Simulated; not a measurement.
BaTiO$_{3}$: several calculations on one system

Part 1: Relaxation

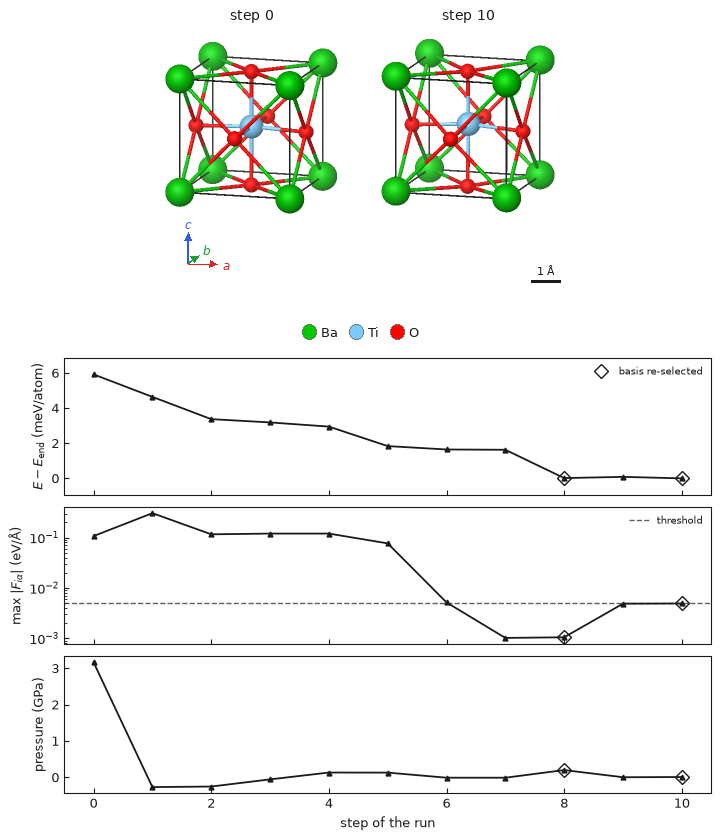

First and last geometry of a relaxation of solid BaTiO3 (set up in Amm2), with the history of the run. The picture is a ball-and-stick view of the cell of the calculation, seen slightly off an axis.

All numbers below come from DFT PBE+U, scalar-relativistic, plane waves, PAW.

Input file:
```yaml
crystal:
  lattice:
    - [3.9841, 0.0, 0.0]
    - [0.0, 2.83705, 2.8458]
    - [0.0, -2.83705, 2.8458]
  atoms:
    - { symbol: Ba, position: [0.0, 0.0, 0.0] }
    - { symbol: Ti, position: [0.5, 0.5079, 0.5079] }
    - { symbol: O, position: [0.0, 0.4921, 0.4921] }
    - { symbol: O, position: [0.5, 0.50251, 0.99371] }
    - { symbol: O, position: [0.5, 0.99371, 0.50251] }
basis:
  ecutwfc: 420
kpoints:
  mp_grid: { grid: [8, 8, 8] }
hamiltonian:
  xc: pbe
  hubbard: { sites: [{ species: Ti, l: d, u_eff: 4.0 }] }
scf:
  occupations: { method: gaussian, width: 0.02 }
output:
  forces: true
  stress: true
  eigenvalues: true
  write_density: true
  write_potential: true
  elf: true
  volumetric_format: npy
relax:
  adjacent_minimum: "off"
  f_tol: 0.005
  max_steps: 80
  cell: { stress_tol: 0.05 }
```

Run as
```bash
dft run input.yaml --threads 1 --pin off --max-ram 2560MiB --backend cpu --events-out ev --progress --plain --runs-dir out
```

Question: What do the curves and the structures tell?

Answer: It converged. After 8 accepted moves (10 points after the start) the energy has fallen by 5.9 meV per atom. Largest force component: 0.11 eV/Å at the start, 0.0049 eV/Å at the end. Pressure: 3.16 GPa at the start and 0.01 GPa at the end. At 2 points the geometry stayed and the basis and grid were re-selected for the new cell (energy shift of 1.6 meV per atom at most each time). Ti2 moves most relative to the cell: 0.068 Å along [0 1 1]. Largest moves by element: Ti 0.068 Å, O 0.056 Å, Ba 0.047 Å. The volume changes by +3.3 %, with a 3.984 → 4.008 Å (+0.6 %), b = c 4.018 → 4.072 Å (+1.3 %). Some distances before and after: Ti2–O4 2.066 → 2.189 Å, Ba1–O3 2.891 → 2.981 Å, Ba1–O4 2.822 → 2.901 Å, Ti2–O4 (another image) 1.952 → 1.889 Å. Bond angles that change, for instance: O4–Ti2–O5 91.1° → 96.1°, O4–Ti2–O4 178.8° → 174.0°, Ti2–O4–Ti2 178.8° → 174.0°. The space group stays Amm2 (No. 38).

```
step  E − E(0), meV/atom  largest force component, eV/Å  pressure, GPa  volume, Å³/atom                      note
   0                0.00                         0.1073           3.16           12.867                          
   1               -1.28                         0.3059          -0.27           13.133                          
   2               -2.55                         0.1163          -0.25           13.125                          
   3               -2.73                         0.1202          -0.06           13.112                          
   4               -2.97                         0.1202           0.13           13.108                          
   5               -4.08                         0.0768           0.13           13.264                          
   6               -4.27                         0.0052          -0.01           13.272                          
   7               -4.29                         0.0010          -0.01           13.268                          
   8               -5.90                         0.0011           0.20           13.268  same geometry, new basis
   9               -5.83                         0.0049           0.00           13.295                          
  10               -5.92                         0.0049           0.01           13.295  same geometry, new basis
```

Part 2: Scan

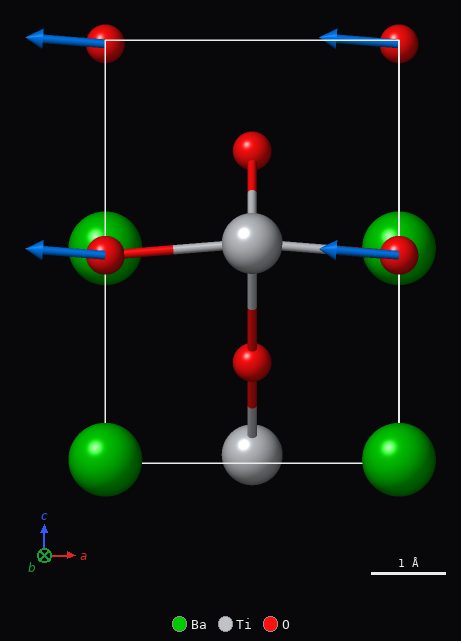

Energy scan for crystalline BaTiO$_{3}$ (Amm2), in which O3 (one in each cell of 5 atoms) is moved towards the nearest copy of atom 2 (Ti) at 2.011 Å, all else fixed. The picture shows the reference cell. The blue arrows give the direction of positive displacement. Style: ball-and-stick. Shown: the conventional cell (2 times the calculation's cell), along the b axis. Lengths and directions refer to the drawn axes.

Method: DFT PBE+U, scalar-relativistic, plane waves, PAW. Settings: plane-wave cutoff 420 eV; k-point mesh 6 × 6 × 6; occupations gaussian; smearing width 0.05 eV; U Ti 4.0 eV; no spin polarisation. Energies (free energies at the smearing named) are counted from the relaxed crystal.

Input file:
```yaml
crystal:
  lattice:
    - [4.0082194746, 0.0, 0.0]
    - [0.0, 2.8732814721, 2.8859183788]
    - [0.0, -2.8732814721, 2.8859183788]
  atoms:
    - { symbol: Ba, position: [0.0, 0.0080771845, 0.0080771845] }
    - { symbol: Ti, position: [0.5, 0.5197092871, 0.5197092871] }
    - { symbol: O, position: [0.0, 0.491626839, 0.491626839] }
    - { symbol: O, position: [0.5, 0.4938075372, 0.9829991522] }
    - { symbol: O, position: [0.5, 0.9829991522, 0.4938075372] }
basis:
  ecutwfc: 420
kpoints:
  mp_grid: { grid: [6, 6, 6] }
hamiltonian:
  xc: pbe
  hubbard: { sites: [{ species: Ti, l: d, u_eff: 4.0 }] }
scf:
  occupations: { method: gaussian, width: 0.05 }
output:
  forces: true
  stress: true
  eigenvalues: true
  write_density: true
  write_potential: true
  elf: true
  volumetric_format: npy
```

Command:
```bash
dft run input.yaml --threads 1 --pin off --max-ram 2560MiB --backend cpu --events-out ev --progress --plain --runs-dir out
```

Predict the energy profile (the displacement: −0.10, −0.06, −0.02, 0.00, 0.04, 0.08 Å).

Answer.
| displacement (Å) | ΔE (meV/cell) |
| --- | --- |
| −0.10 | 33.7 |
| −0.06 | 11.7 |
| −0.02 | 1.3 |
| 0.00 | 0.0 |
| 0.04 | 5.2 |
| 0.08 | 21.3 |

The lowest computed point lies at the displacement 0.00 Å (0.0 meV/cell). At the ends of the scan the energy is 33.7 meV/cell (−0.10 Å) and 21.3 meV/cell (0.08 Å). A fit over the points gives a curvature at zero of about 6.6 eV/Å². The distortion takes the space group from Amm2 to Cm.

As a plot:

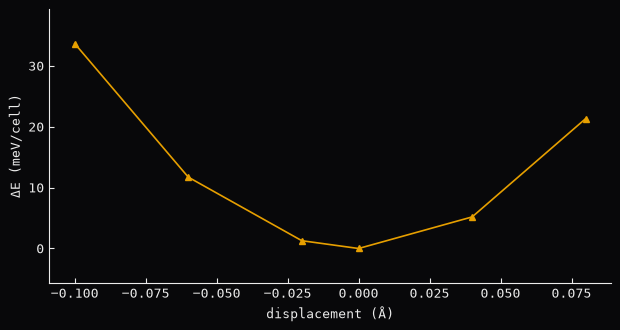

Part 3: Scan

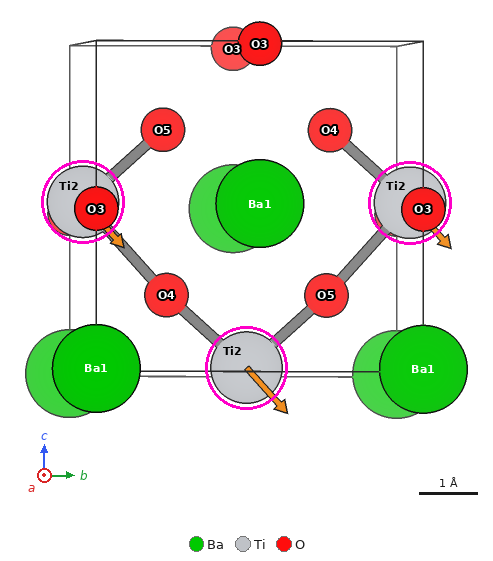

A crystal of BaTiO3 (Amm2): Ti2 (one in each cell of 5 atoms) is moved towards the nearest copy of atom 4 (O) at 2.189 Å, all else fixed. The picture shows the reference cell. The orange arrows give the direction of positive displacement. The ringed atoms are those of the scanned coordinate. A ball-and-stick model of the conventional cell (2 times the calculation's cell), seen from a free direction. Lengths and directions refer to the drawn axes.

All numbers below come from DFT PBE+U, scalar-relativistic, plane waves, PAW. Settings: plane-wave cutoff 420 eV; k-point mesh 6 × 6 × 6; occupations gaussian; smearing width 0.05 eV; U Ti 4.0 eV; no spin polarisation. Energies (free energies at the smearing named) are counted from the relaxed crystal.

Input file:

The input is the one shown above.

### Give the energy at each point (the displacement: −0.30, −0.18, −0.06, 0.00, 0.12, 0.24 Å).

```
displacement (Å)  ΔE (meV/cell)
           −0.30            952
           −0.18            241
           −0.06             18
            0.00              0
            0.12             35
            0.24             92
```

The lowest computed point lies at the displacement 0.00 Å (0 meV/cell). At the ends of the scan the energy is 952 meV/cell (−0.30 Å) and 92 meV/cell (0.24 Å). At the highest point the shortest interatomic distance is 1.59 Å, against 1.89 Å in the reference. The distortion takes the space group from Amm2 to Pm.

The computed profile:

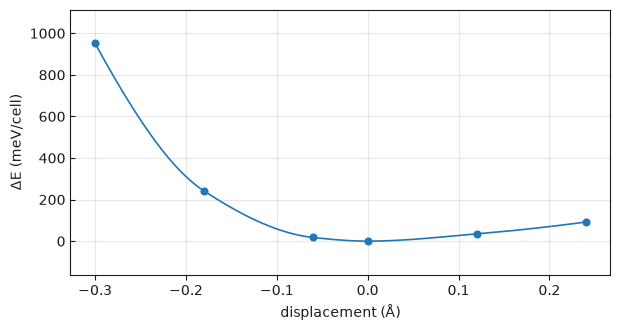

Wall-clock times with 5 atoms in the input, where recorded: PBE+U single point (11 runs), 17 to 24 s each on one thread of Arm Neoverse V2; PBE+U cell relaxation, 6.7 min on one thread of Intel Xeon at 2.7 GHz. The times give a sense of scale, and aren't a controlled comparison. The hosts were shared, so the times are rough. The program was a development build.
